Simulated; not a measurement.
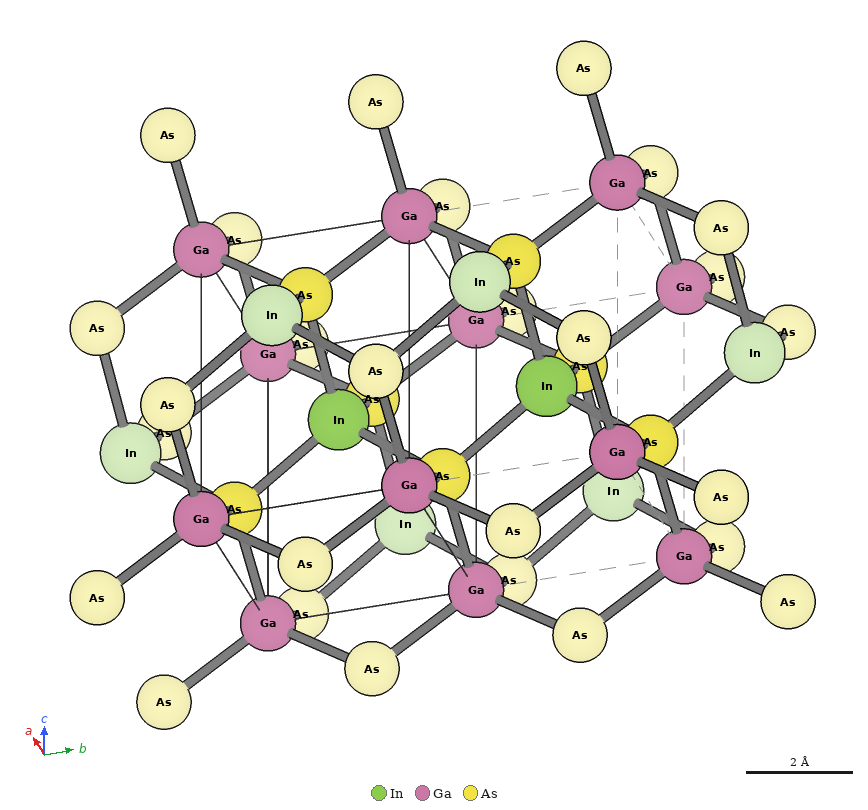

Ball-and-stick drawing of the structure, looking from a general direction. The drawing covers 1×2×1 cells, and the solid lines enclose one conventional unit cell. Atoms of adjacent cells appear where they bond to atoms in the box, in fainter colours. Cell: a = 4.153 Å, b = 4.153 Å, c = 5.922 Å, α = 90.00°, β = 90.00°, γ = 90.00°.

Description:

The structure is one of InGaAs$_{2}$. It is primitive tetragonal, space group P-4m2 (No. 115). Cell content: 1 In, 1 Ga, 2 As, that is 1 formula unit. Each In atom has four As in a tetrahedral arrangement at about 2.6 Å around it. Ga is linked to four As in a tetrahedral arrangement at about 2.5 Å. Each As atom has two In and two Ga in a tetrahedral arrangement (about 2.6 Å to In, 2.5 Å to Ga) around it. The bonds build a three-dimensional framework.

The initial geometry was a structure listed in the Materials Project. Earlier steps of the study may have refined or changed the cell and positions. A calculation with the program used it as input.

A run of the calculation behind this (4 atoms in its input, 2 SCF iterations) needed 57 s on one thread of Intel Xeon Platinum 8488C (Sapphire Rapids), with a peak memory of 0.65 GiB. The host was shared, so the time is rough. The program was a development build.
